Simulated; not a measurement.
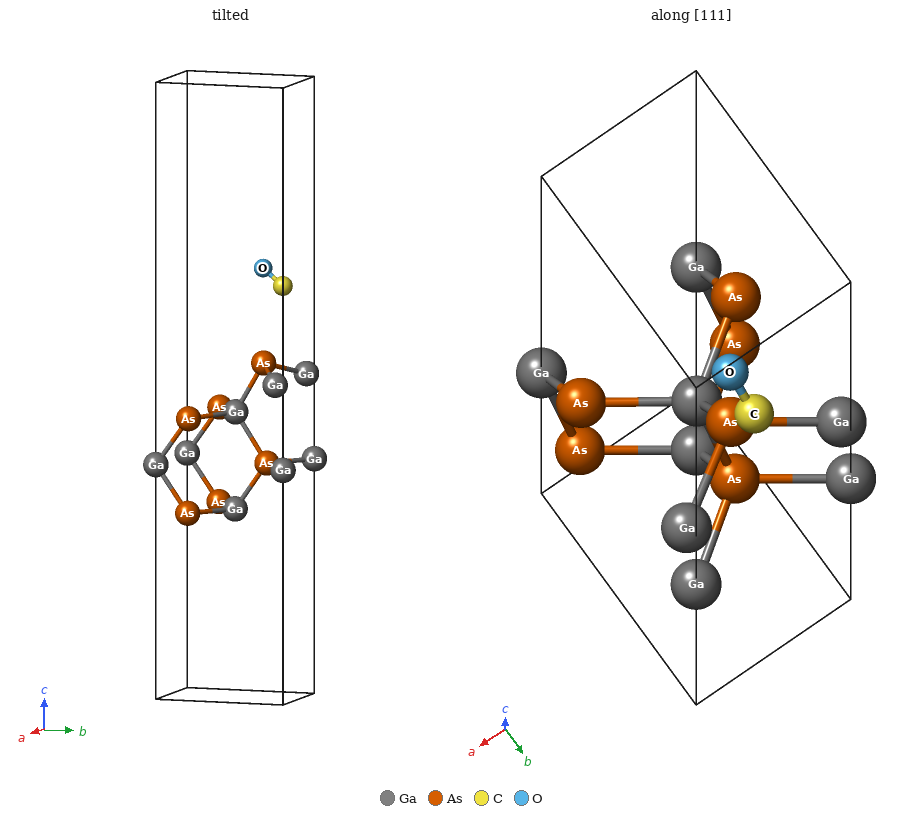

Ball-and-stick drawing of the structure, looking slightly off an axis and along [111]. The edges of the simulation cell are marked. Cell: a = 4.001 Å, b = 5.658 Å, c = 26.152 Å, α = 90.00°, β = 90.00°, γ = 90.00°.

Caption:

- The stoichiometry is Ga4As4CO.
- There are 10 atoms in the cell: 4 Ga, 4 As, 1 C, 1 O.
- C is linked to one O at about 1.1 Å. The O atoms are each bonded to one C at about 1.1 Å.
- Within bonding distance, the neighbour counts come to Ga 3 to 4 (mean 3.5) and As 3 to 4 (mean 3.5).

Provenance: a structure based on an entry of the Crystallography Open Database, from which, or from its relaxed cell, a slab was cut and an adsorbate added. The atoms were relaxed in a fixed cell with DFT PBEsol, scalar-relativistic, plane waves, PAW, but for four held in place.

Some atoms or directions were held in place while the rest relaxed, and force components of up to 1.3 eV/Å remain.

Cost: the PBEsol relaxation behind this (10 atoms in its input) took 5.6 min (wall time) on 2 threads of Intel Xeon Platinum 8488C (Sapphire Rapids), with a peak memory of 1.1 GiB. The host was shared with other jobs. The program was a development build.
